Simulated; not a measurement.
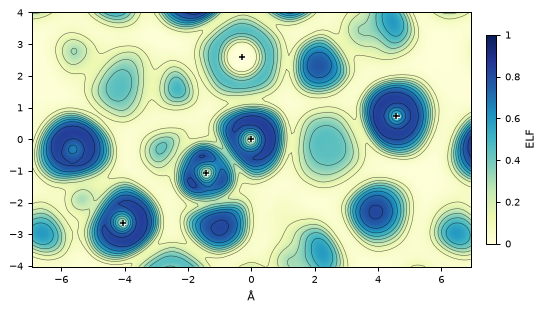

The ELF on a plane through atoms (crosses mark nuclei in the plane).

Theory: DFT PBEsol, scalar-relativistic, plane waves, PAW.

Candidates:
A. B₂O₃, a = 7.68 Å, b = 4.50 Å, c = 4.07 Å, α = 90.00°, β = 90.00°, γ = 90.00°. Space group Cmc2₁; a structure from a database of computed crystals, not necessarily the ambient phase; changed on purpose from its base cell (volume × 0.94, shape and atoms relaxed); computed pressure about 10 GPa in this cell.
B. MoPbO₄, a = 5.43 Å, b = 5.43 Å, c = 11.99 Å, α = 90.00°, β = 90.00°, γ = 90.00°. Space group I4₁/a; computed without spin polarisation.

Which candidate gave the map?

Answer. Candidate B: MoPbO₄ on the (111) plane of the conventional cell, which holds Mo, Pb and O. Mo–O (1.78 Å): the ELF peaks at about 0.75 in the valence shell of O, 0.5 Å from its nucleus, and drops to about 0.35 between the two atoms. Pb–O (2.62 Å): the ELF is about 0.15 at the midpoint; no shared electron pair shows on this line.

Wall times: PBEsol fixed-volume relaxation (10 atoms), 72 s; PBEsol single point (12 atoms), 77 s. They ran on 4 threads of Intel Xeon at 2.5 GHz (Skylake/Cascade Lake). This isn't a like-for-like benchmark. The hosts were shared, so the times are rough. The program was a development build.
